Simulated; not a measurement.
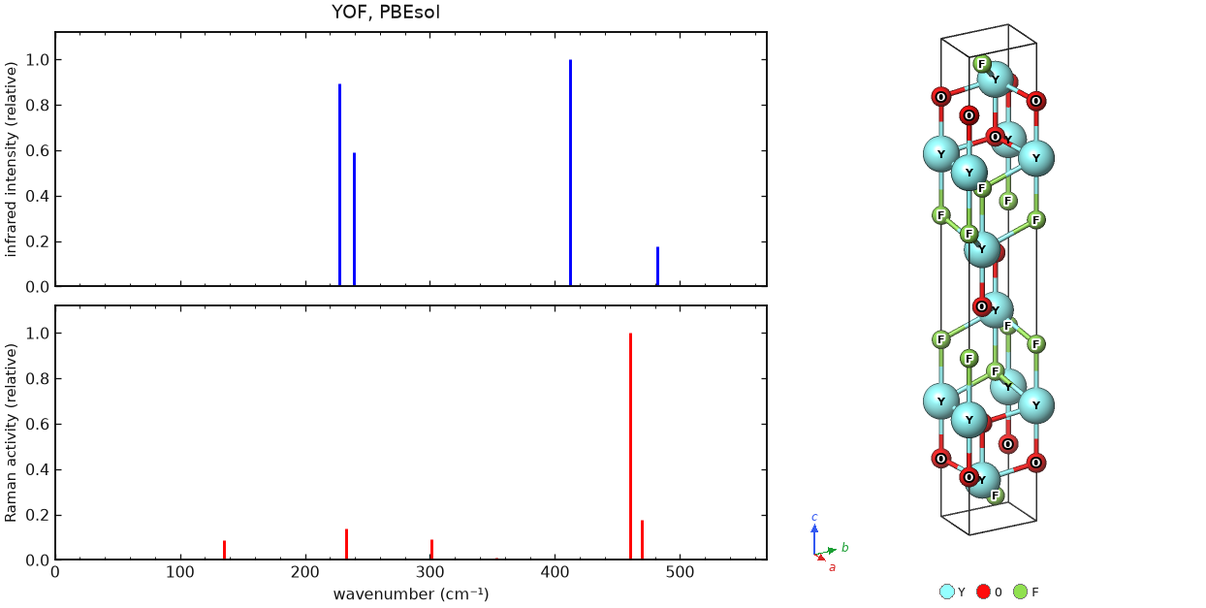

Infrared and Raman spectrum of the zone-centre phonons for YOF, space group R-3m (No. 166). Each panel is scaled to its strongest line. These are zero-field (TO) frequencies; inactive modes don't show. The conventional cell is drawn beside the plot.

The strongest infrared line is at 412.2 cm⁻¹, followed by 227.2 (89 % of it), 239.0 (59 % of it) and 482.0 (18 % of it). The strongest Raman line is at 460.1 cm⁻¹, followed by 469.7 (18 % of it), 232.7 (14 % of it) and 301.4 (9 % of it). No mode is active in both spectra, the mutual exclusion of a crystal with an inversion centre.

How it was computed, with an electronic-structure code: static Raman activity and infrared intensity of zone-centre phonons of an insulator with atoms at rest in the given cell, summed over the level, zero field, imaginary frequencies are negative; plane waves with PAW datasets. Level: PBEsol, no spin polarisation.

wave cutoff 420 eV; k mesh 6×6×6; occupations fixed; pressure 0 GPa.

Starting cell:
```xyz
6
Lattice="1.8870 1.0895 6.2733 -1.8870 1.0895 6.2733 0.0000 -2.1789 6.2733" Properties=species:S:1:pos:R:3 pbc="T T T"
Y     0.0000    0.0000    4.5406
Y     0.0000    0.0000   14.2794
O     0.0000    0.0000    2.2873
O     0.0000    0.0000   16.5327
F     0.0000    0.0000    6.9607
F     0.0000    0.0000   11.8593
```

Time and hardware: a run of the PBEsol phonon calculation behind this took 8.9 min of wall time on 2 threads of Arm Neoverse V1, with a peak memory of 1.3 GiB. Launch command: `dft run input.yaml --threads 2 --pin off --max-ram 7168MiB --backend cpu --events-out ev --progress --plain --runs-dir out`. The host was shared, and the program was a development build.
